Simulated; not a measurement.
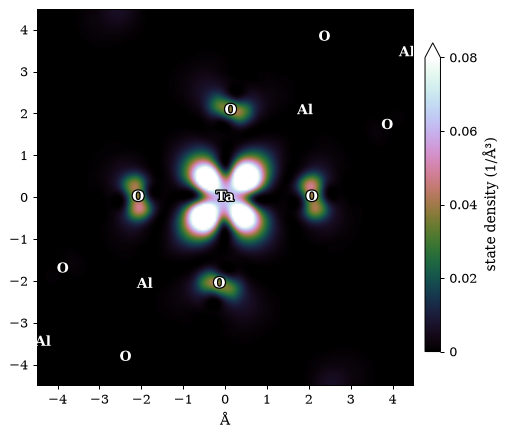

The picture shows: Ta on an aluminium site in Al2O3 (40-site supercell, relaxed). Density of the Kohn–Sham states between +0.26 and +0.34 eV from the Fermi level (set midway between the highest filled and lowest empty level), scaled to one electron: a map on a plane through the defect site (centre) and two of its neighbours; periodic copies of the defect may show near the edges.

Host space group R-3; k mesh 3×3×3, Gaussian smearing of 0.05 eV; spin-polarised. The host cell comes from a database of computed structures, not from a measurement. Periodic copies of the defect are only 7.1 Å apart, so its states may overlap. The defect started at one place with small seeded moments; other sites and spin states weren't tried.

Computed with DFT PBE, scalar-relativistic, plane waves, PAW.

In a PAW calculation such maps are meaningful between the atoms, not at the nuclei.

### Is this a localised defect state, and where does it sit?

The state is localised: over 95 % of it stands above the even share that like atoms far from the site hold, and about 95 % lies on the seven atoms within 2.1 Å of the site, out of 40. The largest shares are on the Ta atom at the site (60 %) and six O atoms 2.1 Å from the site (35 % together).
- Shares are sums over atomic cells sized by the Bader volumes.
- Projected on a minimal set of atomic orbitals, a measure other than the cells, its character is Ta 5d (80 %) and O 2p (15 %).
- The window holds 1 spin-orbital, empty, all of one spin.
- The perfect supercell's gap on this k mesh is 6.1 eV (semilocal functionals narrow gaps, and a coarse mesh can miss the band edges).

Run times: 52 s (state densities), 5.2 s (perfect supercell) and 3.1 min (neutral defect), on 4 threads of Arm Neoverse V2, on a shared host.
